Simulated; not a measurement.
Input

```
crystal:
  lattice:
    - [4.8945498337, 0.0, 0.0]
    - [-2.4472749169, 4.2388044961, 0.0]
    - [0.0, 0.0, 4.6898471522]
  atoms:
    - { symbol: Ti, position: [0.0, 0.6669817795, 0.75] }
    - { symbol: Ti, position: [0.0, 0.3330182205, 0.25] }
    - { symbol: Ti, position: [0.6669817795, 0.0, 0.75] }
    - { symbol: Ti, position: [0.6669817795, 0.6669817795, 0.25] }
    - { symbol: Ti, position: [0.3330182205, 0.3330182205, 0.75] }
    - { symbol: Ti, position: [0.3330182205, 0.0, 0.25] }
    - { symbol: O, position: [0.0, 0.0, 0.5] }
    - { symbol: O, position: [0.0, 0.0, 0.0] }
basis:
  ecutwfc: 500
kpoints:
  mp_grid: { grid: [12, 12, 8] }
hamiltonian:
  xc: r2scan
scf:
  occupations: { method: gaussian, width: 0.1 }
output:
  forces: true
  stress: true
  eigenvalues: true
  write_density: true
  write_potential: true
  elf: true
  volumetric_format: npy
relax:
  adjacent_minimum: "off"
  f_tol: 0.01
  max_steps: 30
  cell: { stress_tol: 0.1, fix: [volume] }
```

Launched as:

```sh
dft run input.yaml --threads 2 --pin off --max-ram 5120MiB --backend cpu --events-out ev --progress --plain --runs-dir out
```

Below, planes, directions and counts refer to the conventional cell (a = 4.89 Å, b = 4.89 Å, c = 4.70 Å, α = 90.00°, β = 90.00°, γ = 120.00°).

The fields are those of the run's last geometry, not of the input's.

Space group P6₃/mcm; a structure from a database of computed crystals, not necessarily the ambient phase; changed on purpose from its base cell (volume × 0.88, shape and atoms relaxed); computed pressure about 25 GPa in this cell; computed without spin polarisation.

Computed with DFT r2SCAN, scalar-relativistic, plane waves, PAW.

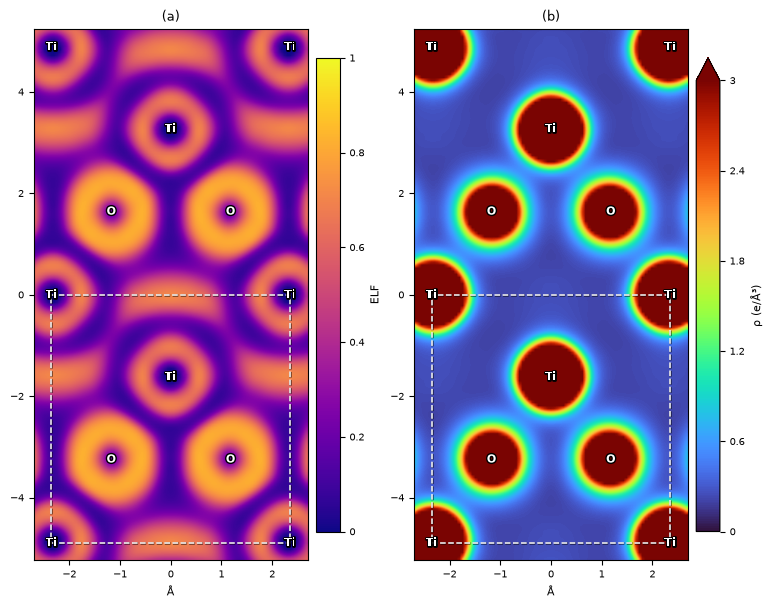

Ti₃O. (a) electron localisation function; (b) valence electron density on the (11̄0) plane of the conventional cell.

**Interpret the plot.**

Atoms in the plane: Ti and O.
Ti–O (2.01 Å): the density is about 0.56 e/Å³ at the midpoint; the ELF peaks at about 0.80 in the valence shell of O, 0.6 Å from its nucleus, and is about 0.15 at the midpoint: no shared electron pair shows on this line.
Ti–Ti (2.85 Å): ρ at the midpoint is about 0.2 e/Å³; the ELF is about 0.25 at the midpoint; no localised pair shows between them.
Between the atoms the lowest density in this plane is 0.2 e/Å³.
The ELF has a maximum of about 0.70 in the space between the atoms, on no atom or two-centre bond.
The features right at Ti lie inside the PAW spheres, where the map follows smoothed inner orbitals and isn't to be read closely.

**Metal or insulator at this level of theory?**

It has no gap at the Fermi level in this calculation; for some compounds with open d or f shells that is a failure of the functional, or of the magnetic order tried, and not a property.

Time and hardware: the r2SCAN fixed-volume relaxation behind this (8 atoms in its input) took 55 s (wall time) on 2 threads of Intel Xeon 6975P-C (Granite Rapids), with a peak memory of 0.92 GiB. The host was shared, and the program was a development build.
